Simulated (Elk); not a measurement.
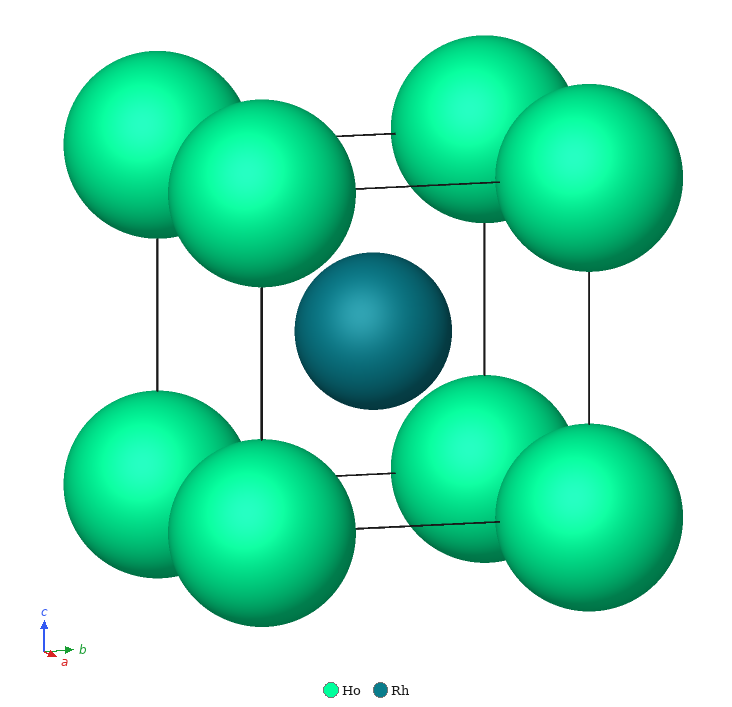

View slightly off an axis, drawn as a spheres-only model. The frame is the conventional unit cell; atoms at its boundary are shown with their periodic copies.

**Formula?**

HoRh. The cell holds 1 Ho, 1 Rh, counting shared atoms by their share.

**What lattice type does the structure have?**

Primitive cubic.

**What is the Hermann-Mauguin symbol of the space group?**

Pm-3m (No. 221), with Ho on 1a and Rh on 1b.

**Which textbook structure type do you recognise?**

Caesium chloride (CsCl, B2) type.

Origin of the cell: a structure listed in the Materials Project. Earlier steps of the study may have refined or changed the cell and positions. It was set up as input for a calculation with Elk.

The Elk run behind this (2 atoms in its input) lasted 0.02 s of wall time on one thread (processor not recorded).
